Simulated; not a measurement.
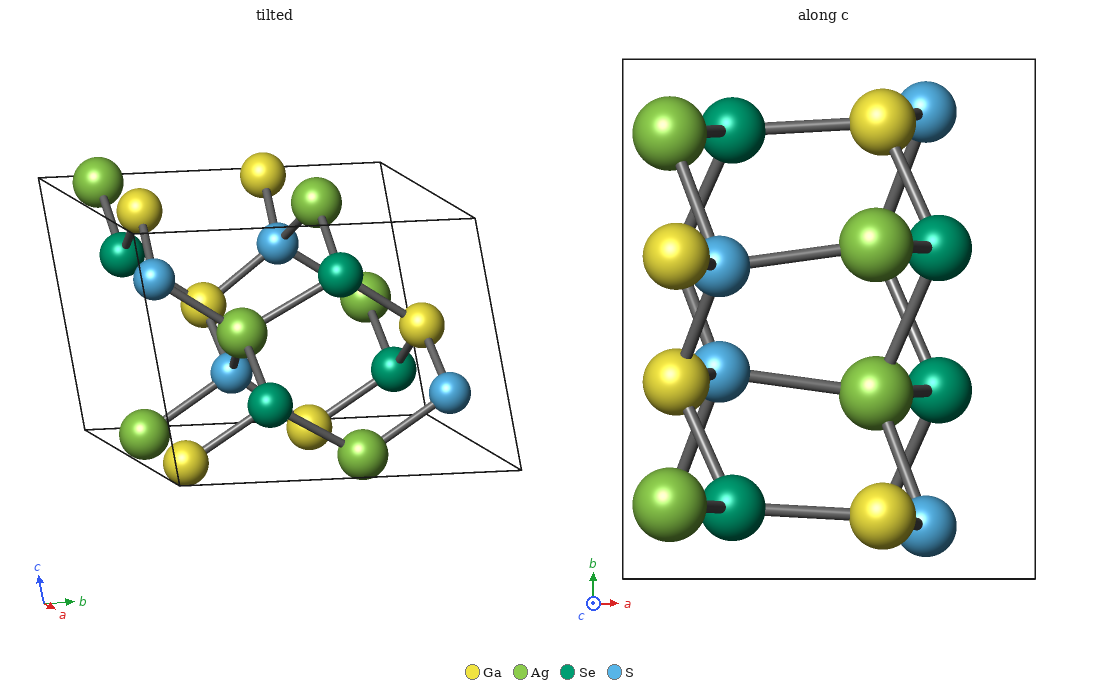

Shown here is a ball-and-stick view of the crystal, taken slightly off an axis and along the c axis. The edges of the conventional unit cell are marked.

Size of the cell: a = 8.309 Å, b = 8.326 Å, c = 6.714 Å, α = 90.00°, β = 127.26°, γ = 90.00°.

Connected in the drawing: Ag–S up to 3.19 Å, Ag–Se up to 3.35 Å, Ga–S up to 2.89 Å, Ga–Se up to 3.03 Å (cut-off distances).

Question: What ratio of elements does the structure have?

Answer: GaAgSeS. The cell holds 4 Ga, 4 Ag, 4 Se, 4 S, counting shared atoms by their share.

Question: Give the crystal system and centring.

Answer: Base-centred monoclinic.

Question: State the space group and its number.

Answer: Cc (No. 9), with Ga on 4a, Ag on 4a, Se on 4a and S on 4a.

Question: How do the bonded atoms link up through the crystal?

Answer: The bonds build a three-dimensional framework.

Origin of the cell: a structure listed in the Materials Project. Earlier steps of the study, as a rule a relaxation of our own, may have changed the cell and positions, so they can lie some per cent off the listed ones. It was set up as input for a calculation with the program.

Cost: the run behind this (8 atoms in its input) was stopped at its time limit after 4.6 min of wall time on 4 threads of Arm Neoverse V1, with a peak memory of 3.7 GiB. Launch command: `dft run input.yaml --threads 4 --pin off --max-ram 5529MiB --backend cpu --events-out ev --progress --plain --runs-dir out`. The host was shared with other jobs. The program was a development build.
